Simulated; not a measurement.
# A series of single points on Ta

System: Ta (I4/mmm, 1 atom in the cell).
Method: DFT PBEsol, scalar-relativistic, plane waves, PAW, no spin polarisation.

The 5 runs differ only in the geometry, by a strain of the cell at fixed fractional positions. Against run 3, the strain is εxx = η and εyy = η. The structure derives from an entry of the Crystallography Open Database.

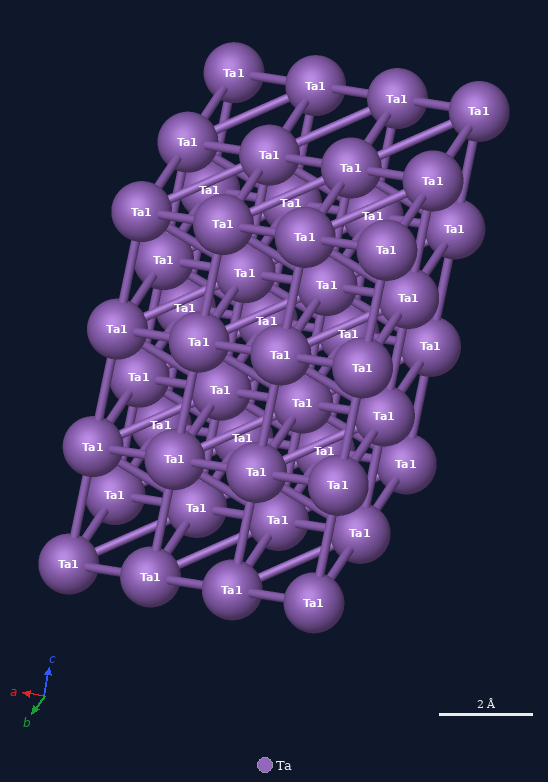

Figure 1. The structure of run 3 (ball-and-stick view of the cell of the calculation, repeated 3 × 2 × 3, seen at an oblique angle; atoms are numbered from 1 in the order of the input). An atom can appear more than once, as a periodic image.

## Input of run 3
```yaml
crystal:
  lattice:
    - [-1.65128, 1.65128, 1.5191776]
    - [1.65128, -1.65128, 1.5191776]
    - [1.65128, 1.65128, -1.5191776]
  atoms:
    - { symbol: Ta, position: [0.0, 0.0, 0.0] }
basis:
  ecutwfc: 420
kpoints:
  mp_grid: { grid: [20, 20, 20] }
hamiltonian:
  xc: pbesol
scf:
  occupations: { method: gaussian, width: 0.15 }
output:
  forces: true
  stress: true
  eigenvalues: true
```

Command:
```bash
dft run input.yaml --threads 1 --pin off --max-ram 2560MiB --backend cpu --events-out ev --progress --plain --runs-dir out
```

Run 4 differs from it as follows:
```diff
-    - [-1.65128, 1.65128, 1.5191776]
-    - [1.65128, -1.65128, 1.5191776]
-    - [1.65128, 1.65128, -1.5191776]
+    - [-1.7173312, 1.7173312, 1.5191776]
+    - [1.7173312, -1.7173312, 1.5191776]
+    - [1.7173312, 1.7173312, -1.5191776]
```

## Results, with one run withheld

```csv
run,strain parameter η (%),"free energy per atom, from the lowest run given (meV)",pressure (GPa)
1,−8.0000,615.64,73.01
2,−4.0000,195.39,39.78
3,0.0000,0.00,15.53
4,4.0000,?,?
5,8.0000,66.66,−13.58
```

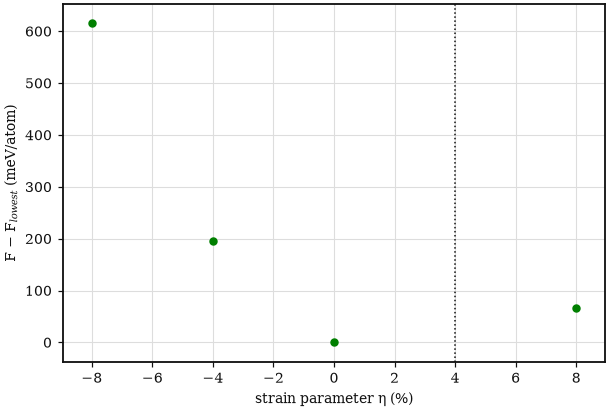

Figure 2. Free energy per atom of the runs given; the dotted line marks run 4.

Fit the runs given and predict run 4.

A quadratic polynomial in the coordinate, fitted to the 4 runs given, misses them by at most 15.79 meV per atom. With x = η + 1.0000, it reads F = 27.458 − 44.787 x + 5.4847 x² (meV per atom). At run 4 it gives −59.36 meV per atom, and the run itself gives −28.56. The fit has its minimum at η = 3.0829 %. The fit misses that run by 30.80 meV per atom.

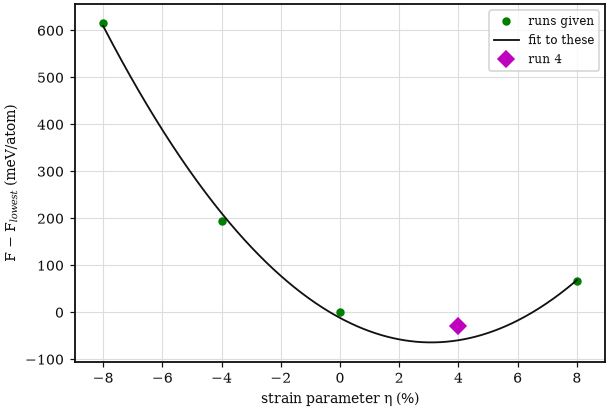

Figure 3. The fit and the withheld run.

## Output, shortened to warnings, some set-up lines, iterations and results (run 4)
```
Basis set: ecut = 420 eV, 349 PW (Γ), exchange–correlation on 40×40×40 points (8 copies of the dense FFT grid, shifted against one another)
Symmetry: 16 space group operations
k-points: 641 of 8000
Initial density: superposition of atomic densities (neutral atoms: chi_scale 0, normalization atom), corrected by the library's trained network
[...]
SCF iter   1: F=—  HF=-9806.454572 eV  |F-HF|=—  |Δ(HF+E_count)|=         —  Δρ=4.61e-3  dr2=1.68e-3  ethr=1.77e-3  ⟨swp⟩=5.1  Hψ=38489  notcnv=0
SCF iter   2: F=—  HF=-9806.453975 eV  |F-HF|=—  |Δ(HF+E_count)|=   5.97e-4  Δρ=1.91e-3  dr2=2.52e-4  ethr=1.29e-5  ⟨swp⟩=2.0  Hψ=13869  notcnv=0
SCF iter   3: F=—  HF=-9806.453943 eV  |F-HF|=—  |Δ(HF+E_count)|=   3.21e-5  Δρ=2.03e-4  dr2=2.16e-6  ethr=1.94e-6  ⟨swp⟩=1.0  Hψ=6946  notcnv=0
SCF iter   4: F=—  HF=-9806.453943 eV  |F-HF|=—  |Δ(HF+E_count)|=   6.74e-7  Δρ=2.34e-5  dr2=3.06e-8  ethr=1.66e-8  ⟨swp⟩=2.6  Hψ=10604  notcnv=0
SCF iter   5: F=-9806.453943 eV  HF=-9806.453943 eV  |F-HF|=2.41e-9  |Δ(HF+E_count)|=   1.80e-8  Δρ=4.27e-6  dr2=3.23e-9  ethr=2.35e-10  ⟨swp⟩=2.6  Hψ=10118  notcnv=0
SCF iter   6: F=-9806.453943 eV  HF=-9806.453943 eV  |F-HF|=2.73e-11  |Δ(HF+E_count)|=   1.38e-9  Δρ=1.05e-6  dr2=1.25e-10  ethr=2.49e-11  ⟨swp⟩=2.6  Hψ=24479  notcnv=0
SCF 1 converged in 6 iterations: F = -9806.453943 eV  dr2 = 1.25e-10
SCF converged after 6 iterations
Free energy (F): -9806.453943 eV
Harris-Foulkes:  -9806.453943 eV  (|F-HF|=2.73e-11)
Internal energy: -9806.438480 eV  (E = F + TS)
E sigma→0 (E₀):  -9806.446212 eV
Entropy (-TS):   -0.015463 eV (-15.463 meV/atom)
Fermi energy:    18.635217 eV
--- Per-component energies (eV) ---
  E_band       = -103.782514
  E_kinetic    = 366.310352
  E_local      = -548.598596  (includes V_loc(G=0)·N_el)
  E_nonlocal   = 17.647989
  E_hartree    = 189.954201
  E_xc         = -216.992710
  E_vxc        = -203.824040  (∫ρ·V_xc dr)
  E_paw        = -8272.591419  (= ΣΔE_a)
  E_vpaw       = -115.226950  (= ΣTr[D̂ρ^β])
  E_aug_tail   = 0.000145  (compensation charges beyond the density's cutoff)
  E_ewald      = -1342.382088
  E_core_change = 0.213646  (= ΣΔE_core)
  E_smearing   = -0.015463  (= −TS)
  E_closure    = 0.000000  (closes the sum)
  Σ components = -9806.453943   (vs F -9806.453943, Δ=0.00e0)
--- Forces (eV/Å), atoms counted from 1 ---
  atom   1  Ta    -0.00000000     0.00000000     0.00000000
  max |Σ_I F_I| component: 4.93e-32 eV/Å
--- Stress (GPa, compression-positive) ---
       -4.482264       0.000000       0.000000
        0.000000      -4.482264       0.000000
        0.000000      -0.000000       4.450217
  P = ⅓ Tr σ = -1.5048 GPa (-15.048 kbar)
```

Notes: Spin–orbit coupling is left out, which matters for Ta.

Time and hardware: 5 timed runs behind this (PBEsol single point) needed 5.4 to 15 s of wall time each (median 12 s), on one thread of Intel Xeon at 2.5 GHz (Skylake/Cascade Lake). The hosts were shared with other jobs. The program was a development build.
